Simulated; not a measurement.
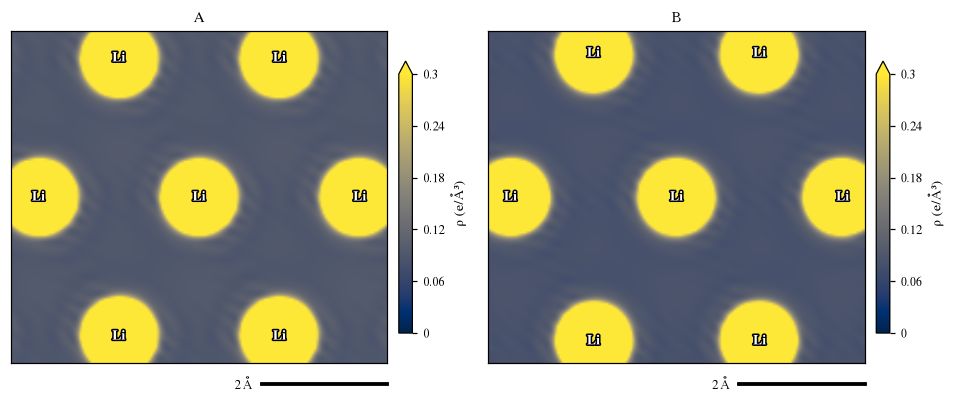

Li. The valence pseudo-density of two cells that differ in size, on the (001) plane of each (indices in the axes of the calculation cell), at one length scale and on one colour scale; one has 12.0 and the other 13.2 Å³ an atom.

Method: DFT, LDA, PAW with the program's default frozen-core files, scalar-relativistic; relaxation of cell and atoms.

The density is the valence pseudo-density of a PAW calculation; it isn't the true density close to the nuclei.

The larger cell:

```yaml
crystal:
  lattice:
    - [2.64459, 0.00000, 0.00000]
    - [-1.32229, 2.29028, 0.00000]
    - [0.00000, 0.00000, 4.35895]
  atoms:
    - { symbol: Li, position: [0.33333, 0.66667, 0.25000] }
    - { symbol: Li, position: [0.66667, 0.33333, 0.75000] }
```

The smaller cell: a = 2.557 Å, b = 2.557 Å, c = 4.226 Å, α = 90.00°, β = 90.00°, γ = 120.00°.

### Which is the denser cell? Describe the effect of the change.

Panel A is the smaller cell, by 9 % in volume. From the larger cell to the smaller, Li–Li goes from 2.64 to 2.56 Å, and the density at its midpoint from 0.08 to 0.09 e/Å³; the pressure goes from 10 to 15 GPa.

Time and hardware: of two timed runs behind this (LDA relaxation; inputs of 2 atoms), the shorter needed 12 s of wall time and the longer 13 s, on one thread of Intel Xeon Platinum 8488C (Sapphire Rapids). The hosts were shared, so the times are rough. The program was a development build.
